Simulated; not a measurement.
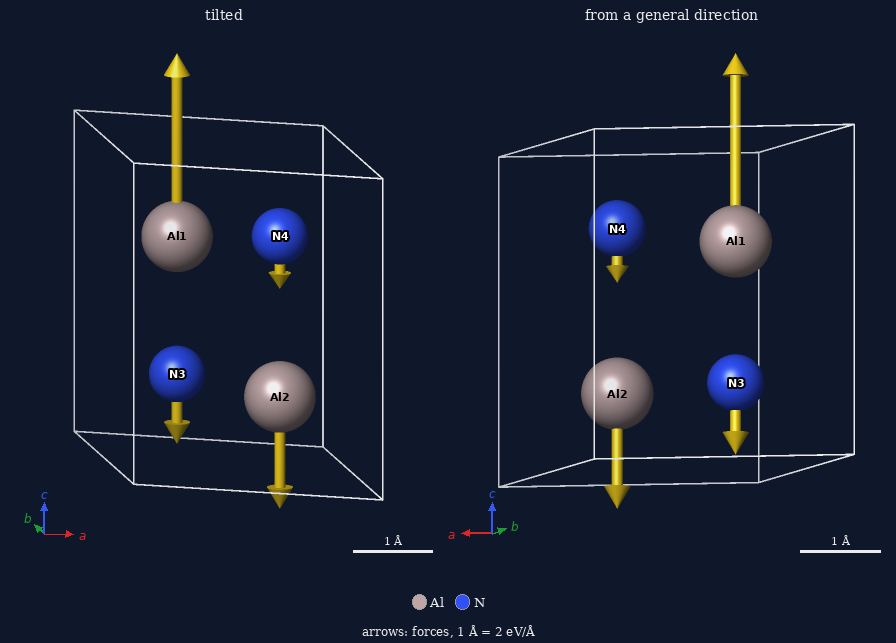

We look at a spheres-only model of the crystal slightly off an axis and from a general direction. The simulation cell is outlined; an atom on or near a face, edge or corner is repeated at each equivalent position. The arrows are the computed forces on the atoms.

System: AlN. The calculation used DFT PBE, scalar-relativistic, plane waves, PAW, with wavefunction cutoff 420 eV, a 9×9×6 grid in reciprocal space, Gaussian smearing of 0.05 eV, no spin polarisation.

> Judging by the arrows, is the geometry relaxed?

No. The atoms still feel forces of up to about 3.9 eV/Å, far above a usual threshold of 0.01 to 0.03 eV/Å.

> On which atom is the force largest?

Al1, about 3.9 eV/Å.

The cell started as a structure listed in the Materials Project. The cell was then strained or its atoms displaced on purpose. It was run through an electronic-structure code as a DFT input.

The PBE single point behind this (4 atoms in its input) took 2.5 s (wall time) on one thread (processor not recorded). The program was a development build.
